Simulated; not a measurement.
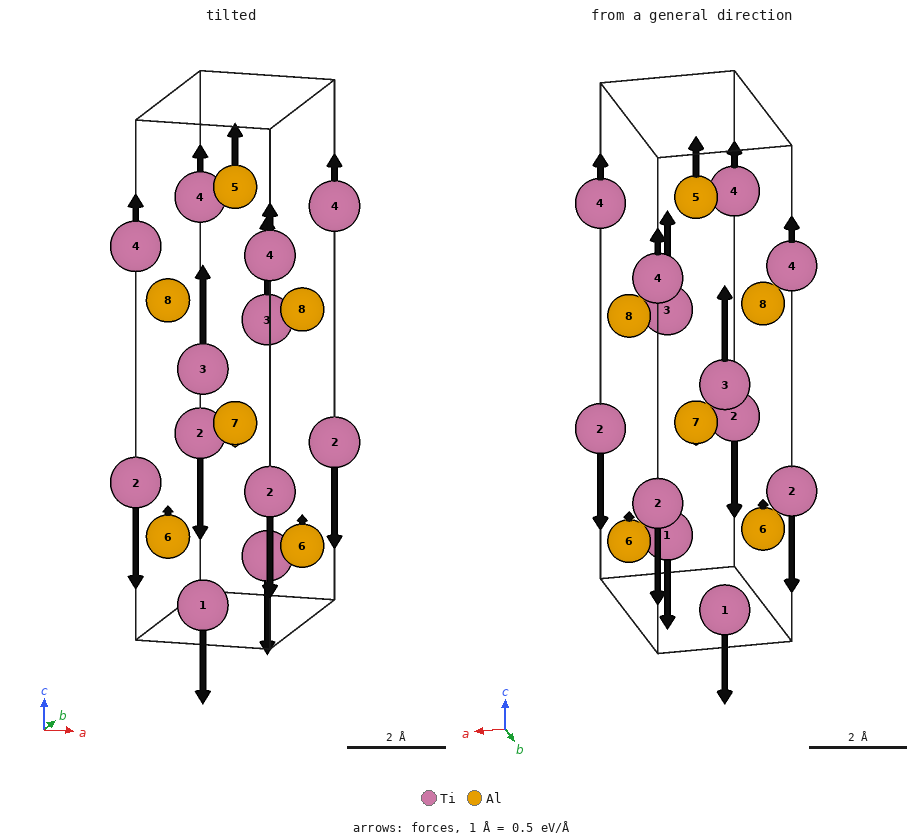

Figure: spheres-only view slightly off an axis and from a general direction. Atoms at the boundary of the simulation cell (the box) are drawn once for each face, edge or corner they touch. The arrows are the computed forces on the atoms.

System: TiAl. Calculation details: DFT r2SCAN, scalar-relativistic, plane waves, PAW; a kinetic-energy cutoff of 500 eV, a 20×13×6 k-point mesh, Gaussian smearing of 0.15 eV, no spin polarisation.

**Do the forces show a relaxed structure?**

No. The atoms still feel forces of up to about 0.88 eV/Å, far above a usual threshold of 0.01 to 0.03 eV/Å.

It goes back to a structure listed in the Materials Project. The crystal was then opened or pressed together across a cut. It went into a calculation with the program.

Cost: the r2SCAN single point behind this (8 atoms in its input) took 56 s (wall time) on 2 threads of AMD EPYC 9R45 (Zen 5), with a peak memory of 1.8 GiB. The host was shared, and the program was a development build.
